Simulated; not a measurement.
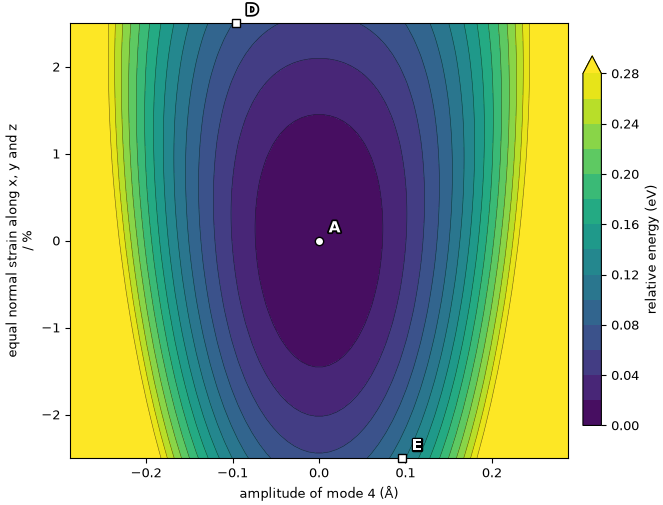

InAs (Fm-3m, No. 225; 2 atoms in the cell). 
- The energy is mapped over a normal mode and a strain (zone-centre modes of the 2-atom cell of this scan) (x, y and z along the cube axes).
- The first coordinate is: amplitude of mode 4 (126 cm⁻¹), largest displacement in the unstrained cell; the second: equal normal strain along x, y and z.
- Nothing is relaxed (the pattern is fixed in fractional coordinates).
- The scan uses a 7 × 7 grid; 28 points were computed and 21 follow by symmetry.
- Points are written as (first, second).
- Energies are in eV per cell, from the lowest grid point.
- Computed with DFT LDA, scalar-relativistic, plane waves, PAW. Settings: cutoff 420 eV, k-mesh 14×14×14, gaussian smearing 0.15 eV, no spin polarisation.

Drawn: filled contours, one colour for all values above the top of the scale, lettered points. Between grid points the surface is interpolated.

Is A the lowest point of the computed grid?

Yes. A, at (0.000 Å, 0.00 %), has the lowest energy of the grid.

Rank the lettered points by energy, lowest first.

A (0.000 eV), D (0.078 eV), E (0.115 eV).

PAW datasets: the set soft_1.

Timing: the run behind this (2 atoms in its input) took 13 min on one thread of Arm Neoverse N1. Command: `dft run input.yaml --threads 1 --pin off --max-ram 2048MiB --backend cpu --events-out ev --progress --plain --runs-dir out`. The host was shared with other jobs. The program was a development build.
